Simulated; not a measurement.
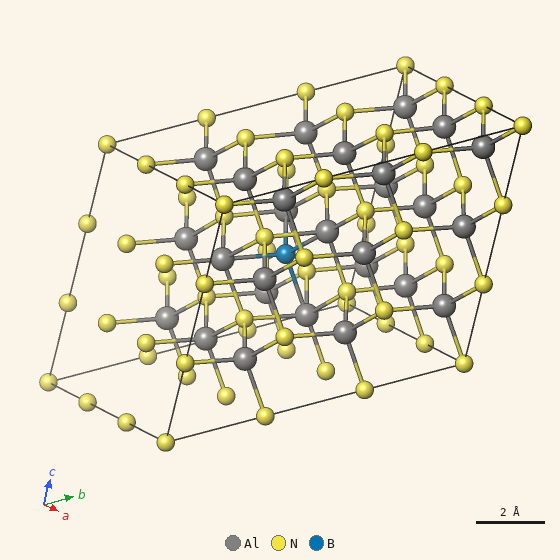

Ball-and-stick representation of a periodic structure, projected slightly off an axis. The frame is the supercell; atoms at its boundary are shown with their periodic copies. The host is AlN, in a cell of 54 sites, and the cell is neutral.

**Which defect is modelled here, and what are its neighbours?**

An interstitial boron atom. It is bonded to four Al in a tetrahedral arrangement at about 2.0 Å.

The calculation used DFT PBE, scalar-relativistic, plane waves, PAW, with a 420 eV plane-wave basis, a 1×1×1 sampling of the Brillouin zone, Gaussian smearing of 0.01 eV, collinear spins.

**Is a magnetic moment found?**

Yes, a net moment of 1.0 μB per cell in this solution.

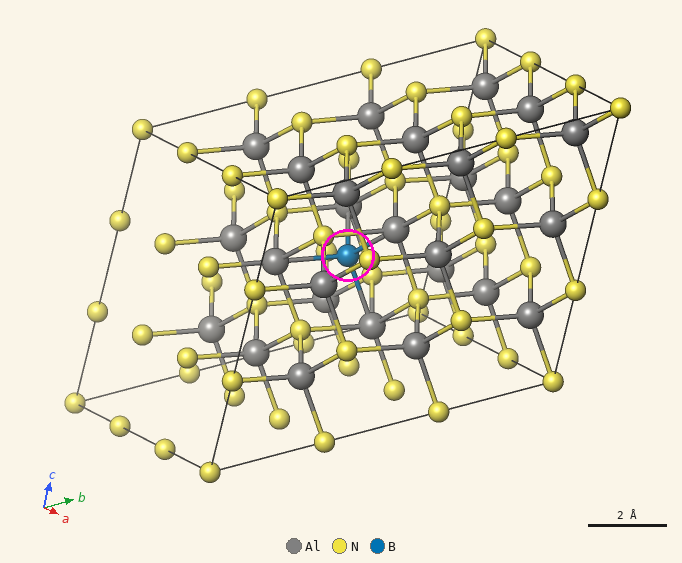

The same cell with a ring at the defect's site.

The atoms were relaxed in the host's cell with DFT PBE, scalar-relativistic, plane waves, PAW.

Time and hardware: the PBE relaxation behind this (55 atoms in its input) needed 45 s of wall time on 4 threads of Arm Neoverse N1, with a peak memory of 0.9 GiB. The machine was shared, so the time is rough. The program was a development build.
